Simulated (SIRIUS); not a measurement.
## A series of single points on Nb

System: Nb (Fm-3m, 1 atom in the cell).
Method: Kohn-Sham DFT of a periodic cell, PBE, dojo-sr-pbe-0.4.1-standard, no spin polarisation (SIRIUS 7.10.0).

The 7 runs differ only in the geometry, by an even scaling of the cell at fixed fractional positions. The structure derives from an entry of the Crystallography Open Database.

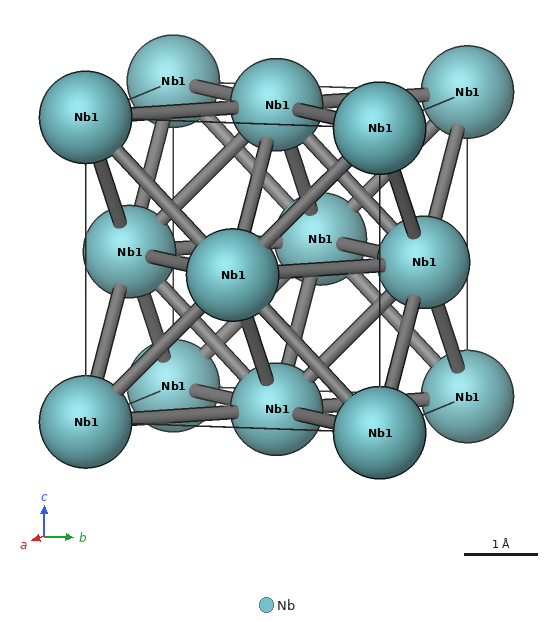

Figure 1. The structure of run 4 (ball-and-stick view of the cell 4 times as large as that of the calculation, set on its symmetry axes, seen slightly off an axis; atoms are numbered from 1 in the order of the input).

### Input of run 4
```
{
  "control": {
    "processing_unit": "cpu",
    "verbosity": 2,
    "num_bands_to_print": 13,
    "print_forces": true,
    "print_stress": true
  },
  "parameters": {
    "electronic_structure_method": "pseudopotential",
    "xc_functionals": ["XC_GGA_X_PBE", "XC_GGA_C_PBE"],
    "gk_cutoff": 9.1,
    "pw_cutoff": 18.2,
    "ngridk": [11, 11, 11],
    "shiftk": [0, 0, 0],
    "smearing": "fermi_dirac",
    "smearing_width": 0.0018374661,
    "num_bands": 13,
    "num_mag_dims": 0,
    "num_dft_iter": 100,
    "energy_tol": 1e-08,
    "density_tol": 1e-06
  },
  "iterative_solver": {
    "type": "davidson",
    "min_tolerance": 1e-10
  },
  "mixer": {
    "type": "anderson",
    "beta": 0.7,
    "max_history": 8
  },
  "settings": {
    "tol_ne": 1e-10
  },
  "unit_cell": {
    "lattice_vectors": [
      [0.0, 3.996770753584, 3.996770753584],
      [3.996770753584, 0.0, 3.996770753584],
      [3.996770753584, 3.996770753584, 0.0]
    ],
    "atom_coordinate_units": "lattice",
    "atom_types": ["Nb"],
    "atom_files": {
      "Nb": "Nb.json"
    },
    "atoms": {
      "Nb": [
        [0.0, 0.0, 0.0]
      ]
    }
  }
}
```

Command:
```bash
upf_to_json Nb.upf
OMP_NUM_THREADS=1 sirius.scf --input=sirius.json --output=out.json --task=0
```

Lattice vectors (Å) and fractional positions of run 4:
```
   0.000000    2.115000    2.115000
   2.115000    0.000000    2.115000
   2.115000    2.115000    0.000000
Nb  0.000000  0.000000  0.000000
```

Run 2 has the same physical settings and fractional positions; its lattice vectors (Å) are:
```
   0.000000    2.086415    2.086415
   2.086415    0.000000    2.086415
   2.086415    2.086415    0.000000
```

### Results, with one run withheld

| run | volume per atom (Å³) | free energy per atom, from the lowest run given (meV) | pressure (GPa) |
| --- | --- | --- | --- |
| 1 | 17.786 | 25.74 | 9.39 |
| 2 | 18.165 | ? | ? |
| 3 | 18.543 | 0.03 | 1.67 |
| 4 | 18.922 | 0.00 | −1.65 |
| 5 | 19.300 | 7.43 | −4.65 |
| 6 | 19.679 | 21.59 | −7.36 |
| 7 | 20.057 | 41.82 | −9.80 |

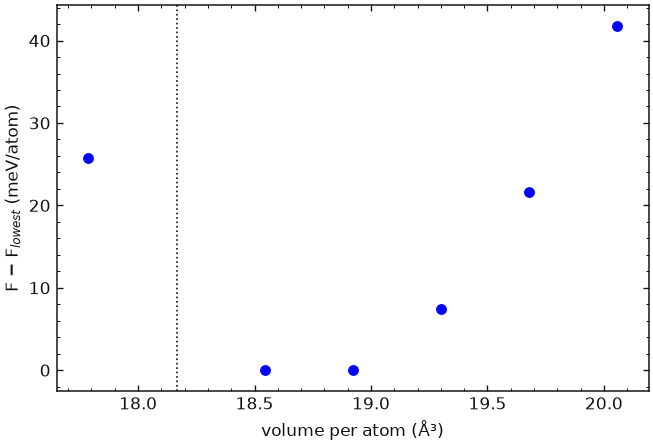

Figure 2. Free energy per atom of the runs given; the dotted line marks run 2.

What should run 2 give?

A cubic polynomial in V^(−2/3) (the Birch–Murnaghan form), fitted to the 6 runs given, misses them by at most 0.01 meV per atom. With x = V^(−2/3) − 0.14033 Å⁻², it reads F = 1.2855 − 3108.9 x + 1.0734e+06 x² + 1.4894e+05 x³ (meV per atom). At run 2 it gives 8.30 meV per atom, and the run itself gives 8.33. The slope of the fit gives a pressure −dF/dV of 5.37 GPa there, and the run prints 5.34 GPa. The fit has its minimum at 18.732 Å³ per atom, where V d²F/dV² gives 164 GPa: the bulk modulus at this level, since symmetry fixes the shape and the positions.

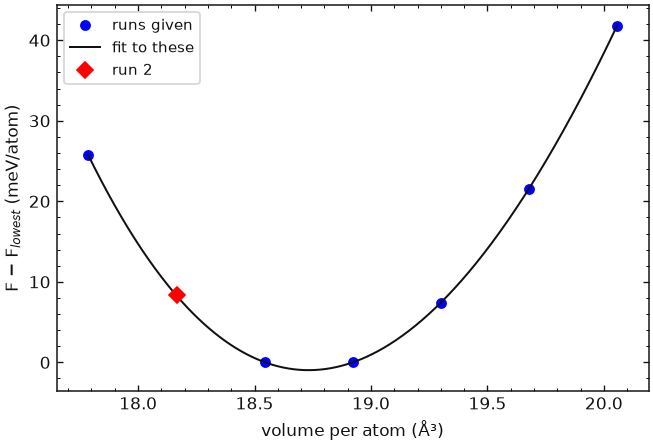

Figure 3. The fit and the withheld run.

### Some lines of the output (run 2)
```
[...]
[find] Efermi                         :       0.66884445
[find] Total energy                   :     -62.27336375 (Ha),    -124.54672750 (Ry)
[find] Free energy (E-TS)             :     -62.27377851 (Ha),    -124.54755702 (Ry)
[find] Efermi                         :       0.66883564
[find] Total energy                   :     -62.27336381 (Ha),    -124.54672761 (Ry)
[find] Free energy (E-TS)             :     -62.27377853 (Ha),    -124.54755707 (Ry)
[find] Efermi                         :       0.66884292
[find] Total energy                   :     -62.27336381 (Ha),    -124.54672763 (Ry)
[find] Free energy (E-TS)             :     -62.27377854 (Ha),    -124.54755707 (Ry)
[find] Efermi                         :       0.66884353
[find] Efermi                         :       0.66884347
[find] Efermi                         :       0.66884367
[find] Efermi                         :       0.66884373
[find] Efermi                         :       0.66884374
```

Cost: 7 timed runs behind this (PBE single point) took 25 to 27 s of wall time each (median 26 s), on one thread of Arm Neoverse V1. The hosts were shared, so the times are rough.
